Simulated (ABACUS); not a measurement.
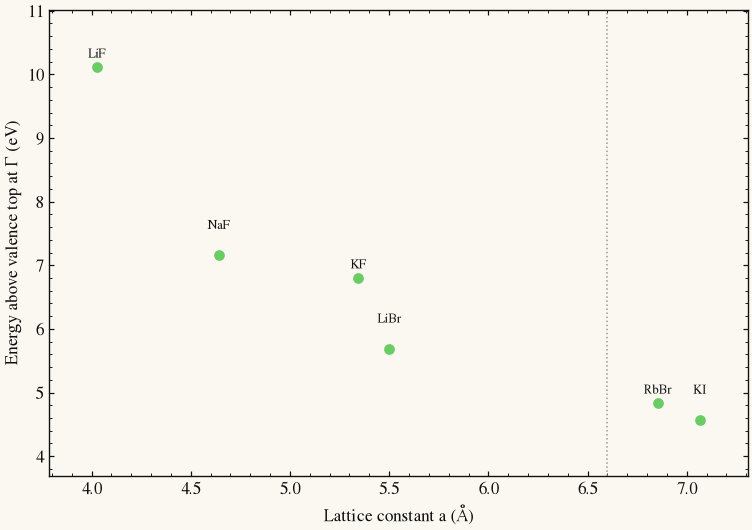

Lowest conduction level at Γ, counted from the valence-band top at Γ, for seven rocksalt crystals against the lattice constant, each in its database cell. All by ABACUS with r2SCAN, without spin-orbit coupling, no moments; potentials: SG15 ONCV 1.2 PBE.

```csv
compound,a (Å),k mesh,Γ (eV)
LiF,4.028,7×7×7,10.12
NaF,4.640,6×6×6,7.16
KF,5.344,6×6×6,6.81
LiBr,5.501,5×5×5,5.69
RbBr,6.854,4×4×4,4.84
KI,7.066,4×4×4,4.57
```

KBr (a = 6.600 Å, dotted line) is left out. Estimate its value at Γ.

A straight line through the other values at Γ gives 4.93 eV. The run gives 4.96 eV at Γ, so the line is within 0.03 eV, though it misses the compounds that it was fitted to by up to 1.17 eV.

Does the value at Γ follow the lattice constant?

Loosely: it tends to fall by about 1.6 eV per Å (correlation −0.93). More than one element changes from compound to compound, so size isn't the only cause. The lowest value is 4.57 eV (KI) and the highest 10.12 eV (LiF).

The potentials were made for another functional. LDA, GGA and most meta-GGA functionals understate gaps. Spin-orbit coupling is left out, which matters for I and Br. The cells are as the databases list them, so they lie at different pressures for this functional.

Timing: 7 timed runs behind this (r2SCAN band structure; inputs of 2 atoms) needed 7.6 to 26 s of wall time each (median 18 s), on 4 MPI ranks of various Intel Xeon processors. Launch command of the longest: `OMP_NUM_THREADS=1 mpirun -np 4 abacus > log`. The hosts were shared with other jobs.
